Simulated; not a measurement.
## What a change does: single-point calculation on ScCuO2

System: ScCuO2 (P6₃/mmc, 8 atoms in the cell).
Method of run 1: DFT, r2SCAN, dispersion d3bjatm, plane waves, PAW, no spin polarisation.

The structure derives from an entry of the Crystallography Open Database. Text and figures count atoms from 1; the logs count them from 0 in places.

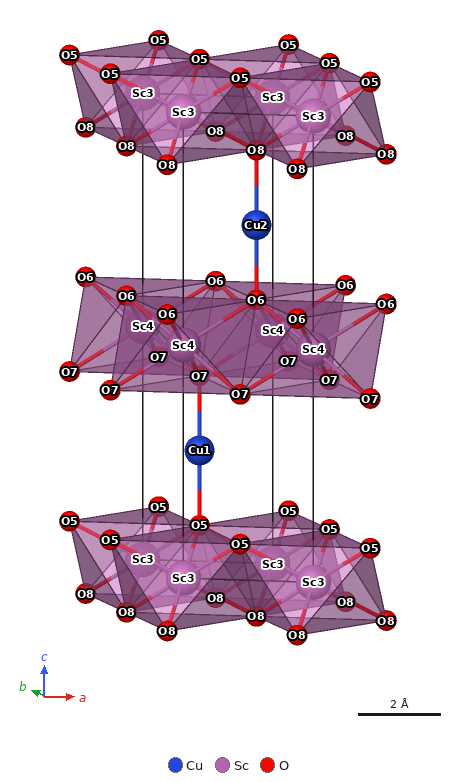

The input geometry (polyhedral view of the cell of the calculation, seen slightly off an axis; polyhedra are completed across the faces of the cell; atoms are numbered from 1 in the order of the input).

**The input, run 1**
```yaml
crystal:
  lattice:
    - [3.24277319, 0.0, 0.0]
    - [-1.62138659, 2.80831982, 0.0]
    - [0.0, 0.0, 11.50053281]
  atoms:
    - { symbol: Cu, position: [0.3333, 0.6667, 0.25] }
    - { symbol: Cu, position: [0.6666, 0.3333, 0.75] }
    - { symbol: Sc, position: [0.0, 0.0, 0.0] }
    - { symbol: Sc, position: [0.0, 0.0, 0.5] }
    - { symbol: O, position: [0.3333, 0.6667, 0.08945] }
    - { symbol: O, position: [0.6666, 0.3333, 0.58945] }
    - { symbol: O, position: [0.3333, 0.6667, 0.41055] }
    - { symbol: O, position: [0.6667, 0.3334, 0.91055] }
  symmetry: { tolerance: 0.0003 }
kpoints:
  mp_grid: { grid: [6, 6, 2], shift: [0, 0, 0] }
magnetization:
  spin_polarized: false
scf:
  occupations: { method: gaussian, width: 0.0415 }
  n_extra_bands: 1
hamiltonian:
  pseudopotentials: { kind: paw }
  xc: r2scan
  dispersion: d3bjatm
basis:
  ecutwfc: 500
output:
  forces: true
  stress: true
  eigenvalues: true
```

Launched with:
```bash
dft run input.yaml --threads 1 --pin off --max-ram 2560MiB --backend cpu --events-out ev --progress --plain --runs-dir out
```

Hardware: 1 thread of an Arm (aarch64) CPU, shared host.

**Output, shortened to warnings, some set-up lines, iterations and results (run 1)**
```
Warning: the atoms were moved onto the symmetric positions of the space group found under crystal.symmetry.tolerance 3.0e-4 (fractional; no operation is sought that the atoms, as they stand in a round, miss by more than twice it, and no atom is moved by as much as it), and the run uses the moved positions. Before a round's move an operation carried an atom to 3.65e-4 Å from where it should land, …
Basis set: ecut = 500 eV, 2627 PW (Γ), exchange–correlation on 96×96×360 points (64 copies of the dense FFT grid, shifted against one another)
Symmetry: 24 space group operations
k-points: 14 of 72
Initial density: superposition of atomic densities (neutral atoms: chi_scale 0, normalization atom), corrected by the library's trained network
[...]
SCF iter   1: F=—  HF=-19829.083178 eV  |F-HF|=—  |Δ(HF+E_count)|=         —  Δρ=2.66e-2  dr2=5.67e-1  dr2_τ=2.88e-1  ethr=1.77e-3  ⟨swp⟩=5.0  Hψ=2181  notcnv=0
SCF iter   2: F=—  HF=-19829.192059 eV  |F-HF|=—  |Δ(HF+E_count)|=   1.09e-1  Δρ=1.77e-2  dr2=1.71e-1  dr2_τ=6.35e-3  ethr=6.75e-4  ⟨swp⟩=2.4  Hψ=1332  notcnv=0
SCF iter   3: F=—  HF=-19829.140337 eV  |F-HF|=—  |Δ(HF+E_count)|=   5.17e-2  Δρ=6.90e-3  dr2=3.68e-2  dr2_τ=1.32e-3  ethr=2.03e-4  ⟨swp⟩=2.3  Hψ=1188  notcnv=0
SCF iter   4: F=—  HF=-19829.134342 eV  |F-HF|=—  |Δ(HF+E_count)|=   5.99e-3  Δρ=2.05e-3  dr2=3.01e-3  dr2_τ=2.33e-4  ethr=4.39e-5  ⟨swp⟩=2.0  Hψ=835  notcnv=0
SCF iter   5: F=—  HF=-19829.134258 eV  |F-HF|=—  |Δ(HF+E_count)|=   8.45e-5  Δρ=7.20e-4  dr2=2.56e-4  dr2_τ=2.79e-5  ethr=3.58e-6  ⟨swp⟩=2.0  Hψ=900  notcnv=0
SCF iter   6: F=—  HF=-19829.134384 eV  |F-HF|=—  |Δ(HF+E_count)|=   1.27e-4  Δρ=2.17e-4  dr2=3.13e-5  dr2_τ=1.30e-6  ethr=3.04e-7  ⟨swp⟩=2.8  Hψ=1104  notcnv=0
SCF iter   7: F=—  HF=-19829.134393 eV  |F-HF|=—  |Δ(HF+E_count)|=   8.52e-6  Δρ=4.55e-5  dr2=1.39e-6  dr2_τ=4.27e-8  ethr=3.73e-8  ⟨swp⟩=2.0  Hψ=909  notcnv=0
SCF iter   8: F=—  HF=-19829.134393 eV  |F-HF|=—  |Δ(HF+E_count)|=   7.53e-7  Δρ=9.76e-6  dr2=1.46e-7  dr2_τ=5.05e-9  ethr=1.66e-9  ⟨swp⟩=2.4  Hψ=1008  notcnv=0
SCF iter   9: F=-19829.134393 eV  HF=-19829.134393 eV  |F-HF|=1.26e-9  |Δ(HF+E_count)|=   2.33e-8  Δρ=2.18e-6  dr2=7.59e-9  dr2_τ=2.81e-10  ethr=1.19e-10  ⟨swp⟩=4.0  Hψ=2193  …
SCF 1 converged in 9 iterations: F = -19829.134393 eV  dr2 = 7.59e-9
SCF converged after 9 iterations
Free energy (F): -19829.134393 eV
Harris-Foulkes:  -19829.134393 eV  (|F-HF|=1.26e-9)
Internal energy: -19829.134393 eV  (E = F + TS)
E sigma→0 (E₀):  -19829.134393 eV
Fermi energy:    10.257397 eV
--- Per-component energies (eV) ---
  E_band       = -1377.120757
  E_kinetic    = 1828.318018
  E_local      = -13339.334552  (includes V_loc(G=0)·N_el)
  E_nonlocal   = 1146.490095
  E_hartree    = 5632.227004
  E_xc         = -662.380347
  E_vxc        = -955.857099  (∫ρ·V_xc dr)
  E_paw        = -5930.555217  (= ΣΔE_a)
  E_vpaw       = -1384.669270  (= ΣTr[D̂ρ^β])
  E_aug_tail   = 0.004248  (compensation charges beyond the density's cutoff)
  E_vtau       = 63.474133  (kinetic-family band-sum trace: ∫τ·v_τ [+ j·A + Jᵃ·Aᵃ] dr)
  E_ewald      = -8501.878005
  E_disp       = -0.818674  (pairwise vdW)
  E_core_change = -1.206963  (= ΣΔE_core)
  E_smearing   = -0.000000  (= −TS)
  E_closure    = 0.000000  (closes the sum)
  Σ components = -19829.134393   (vs F -19829.134393, Δ=0.00e0)
--- Forces (eV/Å), atoms counted from 1 ---
  atom   1  Cu    -0.00000000     0.00000000    -0.00000000
  atom   2  Cu     0.00000000    -0.00000000     0.00000000
  atom   3  Sc    -0.00000000    -0.00000000     0.00000000
  atom   4  Sc    -0.00000000    -0.00000000    -0.00000000
  atom   5  O     -0.00000000     0.00000000     0.05490029
  atom   6  O      0.00000000    -0.00000000     0.05490029
  atom   7  O     -0.00000000     0.00000000    -0.05490029
  atom   8  O      0.00000000    -0.00000000    -0.05490029
  max |Σ_I F_I| component: 1.39e-17 eV/Å
--- Stress (GPa, compression-positive) ---
       -4.548637       0.000000       0.000000
        0.000000      -4.548637      -0.000000
        0.000000      -0.000000      -7.679358
  P = ⅓ Tr σ = -5.5922 GPa (-55.922 kbar)
```

For run 2 the input was changed thus:
```diff
-  n_extra_bands: 1
+  initial_density: { chi_scale: 0.1 }
-  dispersion: d3bjatm
```

How does run 2 compare with run 1?

The total energies belong to different models, so their difference says nothing on which is more stable or more accurate. The pressure goes from −5.59 to −4.52 GPa. The dispersion correction adds attraction between all atoms, which pulls the cell inwards and lowers the pressure. The SCF takes 10 iterations against 9. The two runs start from different initial densities, which also moves the count.

**Output, shortened to warnings, some set-up lines, iterations and results (run 2)**
```
Warning: the atoms were moved onto the symmetric positions of the space group found under crystal.symmetry.tolerance 3.0e-4 (fractional; no operation is sought that the atoms, as they stand in a round, miss by more than twice it, and no atom is moved by as much as it), and the run uses the moved positions. Before a round's move an operation carried an atom to 3.65e-4 Å from where it should land, …
Basis set: ecut = 500 eV, 2627 PW (Γ), exchange–correlation on 96×96×360 points (64 copies of the dense FFT grid, shifted against one another)
Symmetry: 24 space group operations
k-points: 14 of 72
Initial density: superposition of atomic densities (chi_scale 0.1, normalization cell, long waves kept (reshape's long-wave potential 0.15 eV rms))
[...]
SCF iter   1: F=—  HF=-19827.726964 eV  |F-HF|=—  |Δ(HF+E_count)|=         —  Δρ=6.02e-2  dr2=2.57e0  dr2_τ=2.97e-1  ethr=3.05e-3  ⟨swp⟩=1.0  Hψ=3064  notcnv=0
SCF iter   2: F=—  HF=-19828.230866 eV  |F-HF|=—  |Δ(HF+E_count)|=   5.04e-1  Δρ=5.32e-2  dr2=1.58e0  dr2_τ=4.34e-2  ethr=3.05e-3  ⟨swp⟩=2.3  Hψ=1363  notcnv=0
SCF iter   3: F=—  HF=-19828.190836 eV  |F-HF|=—  |Δ(HF+E_count)|=   4.00e-2  Δρ=2.37e-2  dr2=3.96e-1  dr2_τ=1.95e-2  ethr=1.89e-3  ⟨swp⟩=2.0  Hψ=1083  notcnv=0  defer=18
SCF iter   4: F=—  HF=-19828.300065 eV  |F-HF|=—  |Δ(HF+E_count)|=   1.09e-1  Δρ=8.53e-3  dr2=4.50e-2  dr2_τ=2.79e-3  ethr=4.71e-4  ⟨swp⟩=2.4  Hψ=1097  notcnv=0  defer=25
SCF iter   5: F=—  HF=-19828.314849 eV  |F-HF|=—  |Δ(HF+E_count)|=   1.48e-2  Δρ=2.16e-3  dr2=4.58e-3  dr2_τ=2.32e-4  ethr=5.36e-5  ⟨swp⟩=2.1  Hψ=995  notcnv=0  defer=34
SCF iter   6: F=—  HF=-19828.315525 eV  |F-HF|=—  |Δ(HF+E_count)|=   6.76e-4  Δρ=7.92e-4  dr2=5.85e-4  dr2_τ=3.96e-5  ethr=5.45e-6  ⟨swp⟩=2.0  Hψ=1044  notcnv=0  defer=20
SCF iter   7: F=—  HF=-19828.315771 eV  |F-HF|=—  |Δ(HF+E_count)|=   2.46e-4  Δρ=6.59e-4  dr2=3.58e-4  dr2_τ=9.73e-6  ethr=6.96e-7  ⟨swp⟩=2.1  Hψ=962  notcnv=0  defer=20
SCF iter   8: F=—  HF=-19828.315733 eV  |F-HF|=—  |Δ(HF+E_count)|=   3.81e-5  Δρ=7.38e-5  dr2=4.61e-6  dr2_τ=1.54e-7  ethr=4.27e-7  ⟨swp⟩=2.0  Hψ=930  notcnv=0  defer=20
SCF iter   9: F=—  HF=-19828.315719 eV  |F-HF|=—  |Δ(HF+E_count)|=   1.33e-5  Δρ=3.61e-5  dr2=9.93e-7  dr2_τ=3.86e-8  ethr=5.49e-9  ⟨swp⟩=2.1  Hψ=1059  notcnv=0  defer=20
SCF iter  10: F=-19828.315719 eV  HF=-19828.315719 eV  |F-HF|=4.69e-10  |Δ(HF+E_count)|=   8.76e-8  Δρ=3.91e-6  dr2=2.65e-8  dr2_τ=7.52e-10  ethr=1.19e-10  ⟨swp⟩=6.7  Hψ=2741 …
SCF 1 converged in 10 iterations: F = -19828.315719 eV  dr2 = 2.65e-8
SCF converged after 10 iterations
Free energy (F): -19828.315719 eV
Harris-Foulkes:  -19828.315719 eV  (|F-HF|=4.69e-10)
Internal energy: -19828.315719 eV  (E = F + TS)
E sigma→0 (E₀):  -19828.315719 eV
Fermi energy:    10.257428 eV
--- Per-component energies (eV) ---
  E_band       = -1377.116402
  E_kinetic    = 1828.318009
  E_local      = -13339.323991  (includes V_loc(G=0)·N_el)
  E_nonlocal   = 1146.488248
  E_hartree    = 5632.218461
  E_xc         = -662.380684
  E_vxc        = -955.857661  (∫ρ·V_xc dr)
  E_paw        = -5930.555042  (= ΣΔE_a)
  E_vpaw       = -1384.661998  (= ΣTr[D̂ρ^β])
  E_aug_tail   = 0.004248  (compensation charges beyond the density's cutoff)
  E_vtau       = 63.474217  (kinetic-family band-sum trace: ∫τ·v_τ [+ j·A + Jᵃ·Aᵃ] dr)
  E_ewald      = -8501.878005
  E_core_change = -1.206963  (= ΣΔE_core)
  E_smearing   = -0.000000  (= −TS)
  E_closure    = -0.000000  (closes the sum)
  Σ components = -19828.315719   (vs F -19828.315719, Δ=0.00e0)
--- Forces (eV/Å), atoms counted from 1 ---
  atom   1  Cu    -0.00000000     0.00000000    -0.00000000
  atom   2  Cu     0.00000000    -0.00000000     0.00000000
  atom   3  Sc    -0.00000000    -0.00000000    -0.00000000
  atom   4  Sc    -0.00000000    -0.00000000     0.00000000
  atom   5  O     -0.00000000     0.00000000     0.05440607
  atom   6  O      0.00000000    -0.00000000     0.05440607
  atom   7  O     -0.00000000     0.00000000    -0.05440607
  atom   8  O      0.00000000    -0.00000000    -0.05440607
  max |Σ_I F_I| component: 6.94e-18 eV/Å
--- Stress (GPa, compression-positive) ---
       -3.480151       0.000000       0.000000
        0.000000      -3.480151      -0.000000
        0.000000      -0.000000      -6.591421
  P = ⅓ Tr σ = -4.5172 GPa (-45.172 kbar)
```

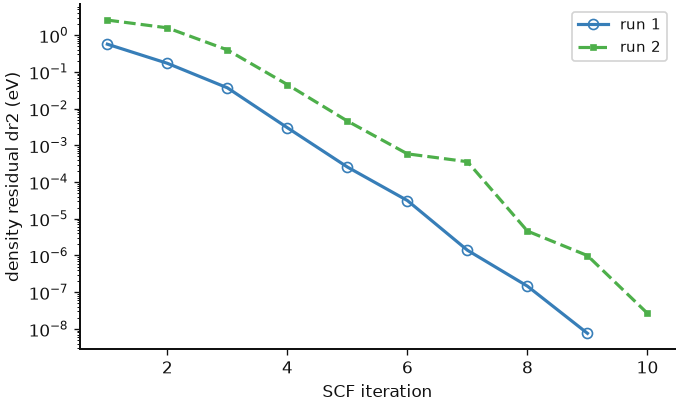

Convergence of the two runs: density residual dr2 against the SCF iteration. Run 1 takes 9 iterations in all, and run 2 takes 10.

**The two runs side by side**

```tsv
quantity	run 1	run 2
outcome	converged	converged
free energy per atom (eV)	−2478.6418	−2478.5395
gap on the mesh (eV)	2.57	2.57
pressure (GPa)	−5.59	−4.52
largest force (eV/Å)	0.055	0.054
SCF iterations	9	10
irreducible k-points	14	14
plane waves at Γ	2627	2627
wall time (shared host)	11 s	12 s
```

For both runs: Warnings: the structure was made exactly symmetric. For run 1: The cell is under a tension of 5.6 GPa at this level, so it is not at its volume of zero pressure.
